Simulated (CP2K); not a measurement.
## Energy of Ga₂AsP along an even scaling of the cell

System: Ga₂AsP (R3m, 4 atoms in the cell).
Method: Kohn-Sham DFT of a periodic cell, PBEsol, GTH-PBE with UZH-TZVP basis, no spin polarisation (CP2K 2026.2).

The 6 runs differ only in the geometry, by an even scaling of the cell at fixed fractional positions. The structure derives from a Materials Project entry.

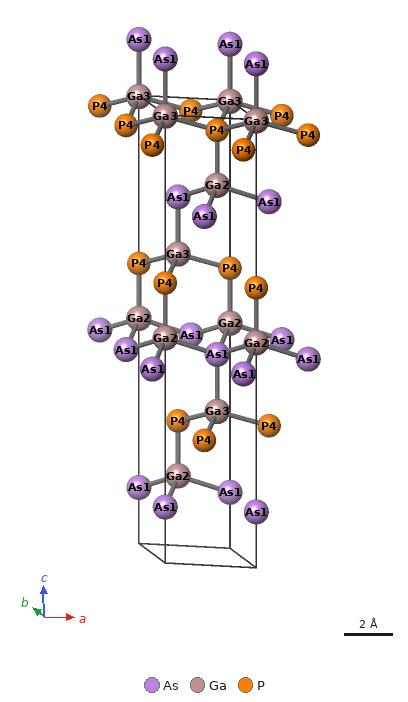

Figure 1. The structure of run 4 (ball-and-stick view of the cell 3 times as large as that of the calculation, set on its symmetry axes, seen slightly off an axis; bonded neighbours outside the cell are drawn too; atoms are numbered from 1 in the order of the input). An atom can appear more than once, as a periodic image.

### Input of run 4
```
&GLOBAL
  PROJECT ga2asp_eos
  RUN_TYPE ENERGY_FORCE
  PRINT_LEVEL LOW
&END GLOBAL
&FORCE_EVAL
  METHOD QS
  STRESS_TENSOR ANALYTICAL
  &DFT
    BASIS_SET_FILE_NAME BASIS_MOLOPT_UZH
    POTENTIAL_FILE_NAME POTENTIAL_UZH
    WFN_RESTART_FILE_NAME previous-RESTART.kp
    &MGRID
      CUTOFF 450
      REL_CUTOFF 60
      NGRIDS 4
    &END MGRID
    &QS
      METHOD GPW
      EPS_DEFAULT 1.0E-10
    &END QS
    &KPOINTS
      SCHEME MONKHORST-PACK 8 8 8
      GAMMA_CENTERED T
      SYMMETRY T
      SYMMETRY_BACKEND SPGLIB
    &END KPOINTS
    &SCF
      SCF_GUESS RESTART
      EPS_SCF 1.0E-6
      MAX_SCF 100
      ADDED_MOS 14
      CHOLESKY OFF
      EPS_EIGVAL 1.0E-7
      &DIAGONALIZATION ON
        ALGORITHM STANDARD
      &END DIAGONALIZATION
      &MIXING ON
        METHOD BROYDEN_MIXING
        ALPHA 0.4
        BETA 1.5
        NBUFFER 8
      &END MIXING
      &SMEAR ON
        METHOD FERMI_DIRAC
        ELECTRONIC_TEMPERATURE [K] 580.226
      &END SMEAR
    &END SCF
    &XC
      &XC_FUNCTIONAL
        &GGA_X_PBE_SOL
        &END GGA_X_PBE_SOL
        &GGA_C_PBE_SOL
        &END GGA_C_PBE_SOL
      &END XC_FUNCTIONAL
    &END XC
    &PRINT
      &KPOINTS ON
      &END KPOINTS
      &MULLIKEN ON
      &END MULLIKEN
      &MO ON
        ENERGIES T
        OCCUPATION_NUMBERS T
        &EACH
          QS_SCF 0
        &END EACH
        ADD_LAST NUMERIC
      &END MO
    &END PRINT
  &END DFT
  &SUBSYS
    &CELL
      ABC 6.8517046332 6.8517046332 6.8517046332
      ALPHA_BETA_GAMMA 33.5609262181 33.5609262187 33.5609262188
      PERIODIC XYZ
    &END CELL
    &COORD
      SCALED
      As  0.8750665300 0.8750665300 0.8750665300
      Ga  0.4975089600 0.4975089600 0.4975089600
      Ga  0.0024443000 0.0024443000 0.0024443000
      P   0.3749802200 0.3749802200 0.3749802200
    &END COORD
    &KIND As
      BASIS_SET TZVP-MOLOPT-PBE-GTH-q5
      POTENTIAL GTH-PBE-q5
    &END KIND
    &KIND Ga
      BASIS_SET TZVP-MOLOPT-PBE-GTH-q13
      POTENTIAL GTH-PBE-q13
    &END KIND
    &KIND P
      BASIS_SET TZVP-MOLOPT-PBE-GTH-q5
      POTENTIAL GTH-PBE-q5
    &END KIND
    &PRINT
      &ATOMIC_COORDINATES ON
      &END ATOMIC_COORDINATES
      &CELL ON
      &END CELL
      &SYMMETRY ON
      &END SYMMETRY
    &END PRINT
  &END SUBSYS
  &PRINT
    &FORCES ON
    &END FORCES
    &STRESS_TENSOR ON
    &END STRESS_TENSOR
  &END PRINT
&END FORCE_EVAL
```

Command:
```bash
OMP_NUM_THREADS=1 mpirun -n 3 cp2k.psmp -i ga2asp_eos.inp -o ga2asp_eos.out
```

Lattice vectors (Å) and fractional positions of run 4:
```
   6.851705    0.000000    0.000000
   5.709515    3.787783    0.000000
   5.709515    1.721680    3.373887
As  0.875067  0.875067  0.875067
Ga  0.497509  0.497509  0.497509
Ga  0.002444  0.002444  0.002444
P   0.374980  0.374980  0.374980
```

Run 3 has the same physical settings and fractional positions; its lattice vectors (Å) are:
```
   6.760943    0.000000    0.000000
   5.633883    3.737607    0.000000
   5.633883    1.698874    3.329195
```

### Results, with one run withheld

```tsv
run	volume per atom (Å³)	free energy per atom, from the lowest run given (meV)	pressure (GPa)	gap on the mesh (eV)
1	20.174	32.63	6.77	1.16
2	20.603	17.27	4.73	1.10
3	21.032	?	?	?
4	21.890	0.00	−0.16	0.72
5	22.320	2.20	−1.46	0.58
6	22.749	7.67	−2.61	0.44
```

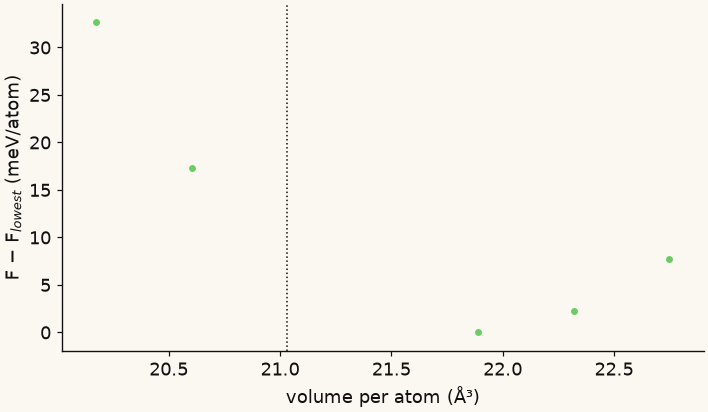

Figure 2. Free energy per atom of the runs given; the dotted line marks run 3.

What should run 3 give?

A cubic polynomial in V^(−2/3) (the Birch–Murnaghan form), fitted to the 5 runs given, misses them by under 0.01 meV per atom. With x = V^(−2/3) − 0.12930 Å⁻², it reads F = 1.1267 + 1750.7 x + 6.6891e+05 x² + 1.9959e+06 x³ (meV per atom). At run 3 it gives 7.07 meV per atom, and the run itself gives 7.07. The slope of the fit gives a pressure −dF/dV of 2.92 GPa there, and the run prints 2.92 GPa. The fit has its minimum at 21.841 Å³ per atom, where V d²F/dV² gives 70.6 GPa. Cell shape and fractional positions are held, so this is the stiffness under even scaling; the relaxed bulk modulus wasn't computed. The gap on the mesh goes, without turning, from 1.16 eV in run 1 to 0.44 eV in run 6; run 3 has 0.99 eV. These are gaps of this functional on this mesh, which can miss the band edges; they aren't the measured gap.

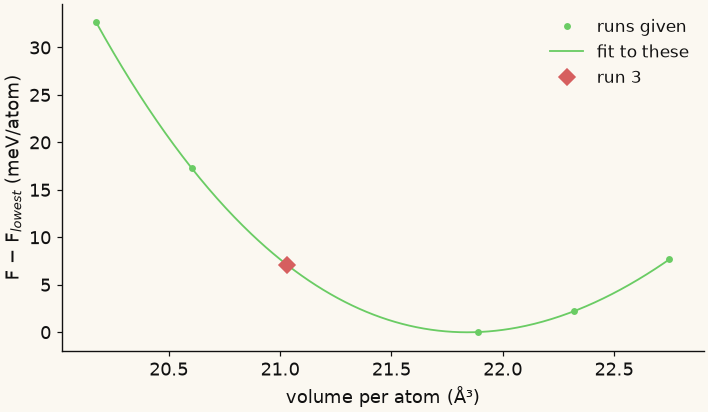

Figure 3. The fit and the withheld run.

### Some lines of the output (run 3)
```
[...]
 CELL| Volume [angstrom^3]:                                            84.127919
 CELL_REF| Volume [angstrom^3]:                                        84.127919
                        Smear method:                                FERMI_DIRAC
  Step     Update method      Time    Convergence         Total energy    Change
  Fermi energy:                                                 0.19161702953397
  Total energy:                                              -161.79332707011721
  Total energy (extrapolated to T->0):                       -161.79332706005920
 MO| E(Fermi):            0.191617 a.u.          5.214165 eV
 MO| Band gap:            0.098047 a.u.          2.667995 eV
 MO| Band gap:            0.133739 a.u.          3.639227 eV
 MO| Band gap:            0.140746 a.u.          3.829891 eV
```

Timing: 6 timed runs behind this (PBEsol single point; inputs of 4 atoms) took 44 to 56 s of wall time each (median 47 s), on 3 MPI ranks of Arm Neoverse V2. The hosts were shared with other jobs.
